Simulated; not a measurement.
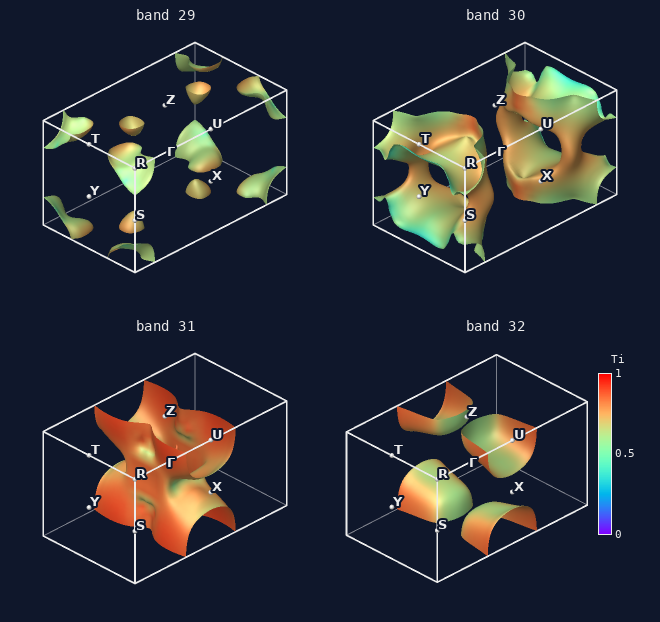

Fermi surface of TiPd (Pmma) (the four sheets of greatest area among five bands), coloured by the weight of the states on Ti (Voronoi cells).

All numbers here come from an electronic-structure code, DFT PBE, scalar-relativistic, plane waves, PAW; levels and slopes on a dense k mesh at the converged density. No spin polarisation. k mesh for the levels: 16×26×16. Cell and positions as given, without relaxation. The cell comes from a database of computed structures, not from a measurement.

> How much Ti character do the sheets have, and what else?

Band 29: Ti (66 %) and Pd (34 %). Band 30: Ti (69 %) and Pd (31 %). Band 31: Ti (80 %) and Pd (20 %). Band 32: Ti (70 %) and Pd (30 %).

Spin-orbit coupling is left out; with Pd it can split, shift or remove sheets. A magnetic state wasn't tried and may lie lower. A band edge lies within 0.03 eV of the Fermi level, so pockets and density of states there aren't settled.

Time and hardware: the run behind this (4 atoms in its input) took 97 s of wall time on one thread of Intel Xeon Platinum 8375C (Ice Lake), with a peak memory of 1.3 GiB. The host was shared, and the program was a development build.
